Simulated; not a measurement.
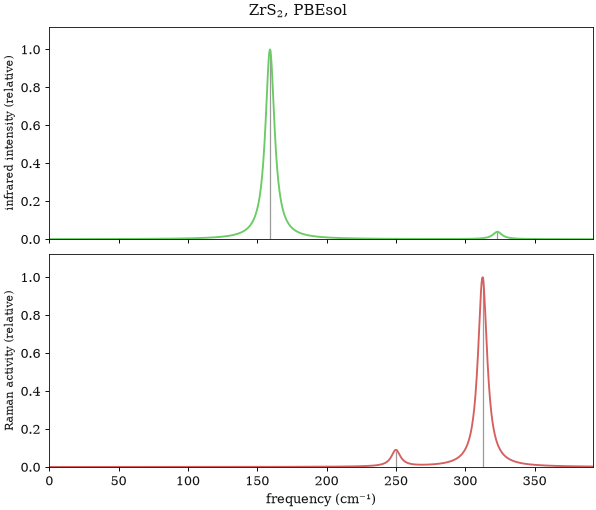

Computed with an electronic-structure code: static Raman activity and infrared intensity of zone-centre phonons of an insulator with atoms at rest in the given cell, summed over the level, zero field, imaginary frequencies are negative; plane waves with PAW datasets. Level: PBEsol, no spin polarisation.

wave cutoff 420 eV; k mesh 12×12×6; occupations fixed; pressure 0 GPa.

Structure:
```xyz
3
Lattice="3.6274 0.0000 0.0000 -1.8137 3.1414 0.0000 0.0000 0.0000 5.8868" Properties=species:S:1:pos:R:3 pbc="T T T"
Zr    0.0000    0.0000    0.0000
S     1.8137    1.0471    4.4337
S     0.0000    2.0943    1.4531
```

Infrared and Raman spectrum of the zone-centre phonons for ZrS₂, space group P-3m1 (No. 164). Lines are broadened by Lorentzians of 8 cm⁻¹ full width; each panel is scaled to its strongest line. These are zero-field (TO) frequencies; inactive modes don't show.

The strongest infrared line is at 159.2 cm⁻¹, and no other reaches 6 % of it. The strongest Raman line is at 312.5 cm⁻¹, followed by 250.0 (9 % of it). No mode is active in both spectra, the mutual exclusion of a crystal with an inversion centre.

Timing: the PBEsol phonon run behind this took 31 min on one thread of Arm Neoverse V1, with a peak memory of 2.8 GiB. The command was `dft run input.yaml --threads 1 --pin off --max-ram 4096MiB --backend cpu --events-out ev --progress --plain --runs-dir out`. The host was shared with other jobs. The program was a development build.
